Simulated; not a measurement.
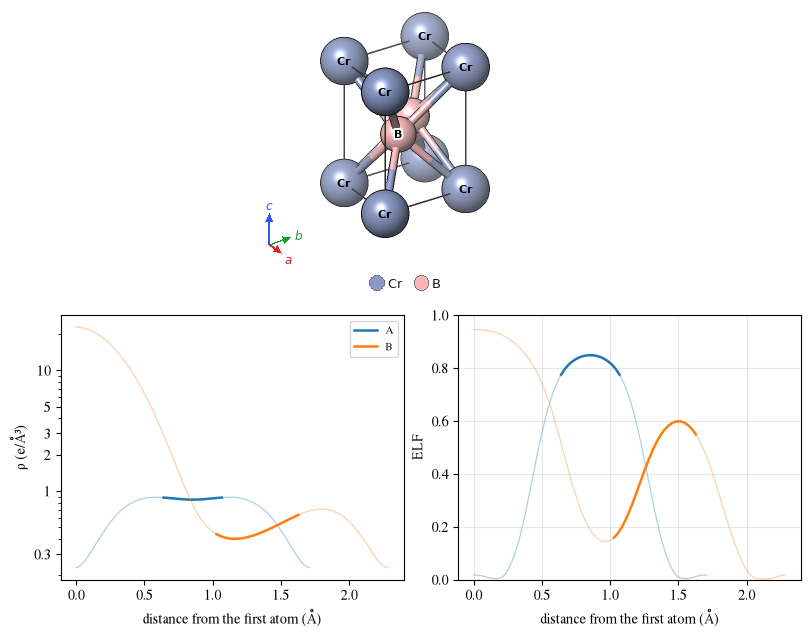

Figure. CrB$_{2}$. Valence charge density (pseudo) and electron localisation function along straight lines between neighbouring atoms. Thin, pale parts lie inside the atomic spheres. The structure is drawn too.

Space group P6/mmm; spin-polarised.

All numbers below come from an electronic-structure code, Kohn-Sham DFT of a periodic cell, PBE, built-in PAW.

Core electrons are frozen (PAW), and the valence fields are smoothed inside the atomic spheres.

Question: Which curve belongs to which contact (B–B and Cr–B)? The first atom named is at distance zero.

Answer: Curve A: B–B (1.71 Å): ρ at the midpoint is about 0.85 e/Å³; the ELF peaks at about 0.85 between the atoms. Curve B: Cr–B (2.28 Å): the density is about 0.4 e/Å³ at the midpoint; the ELF peaks at about 0.60 in the valence shell of B, 0.8 Å from its nucleus, and is about 0.25 at the midpoint: no localised pair shows between them.

The PBE cell relaxation behind this (3 atoms in its input) took 3.8 s on 2 threads of AMD EPYC 9R45 (Zen 5), with a peak memory of 0.4 GiB. The host was shared, and the program was a development build.
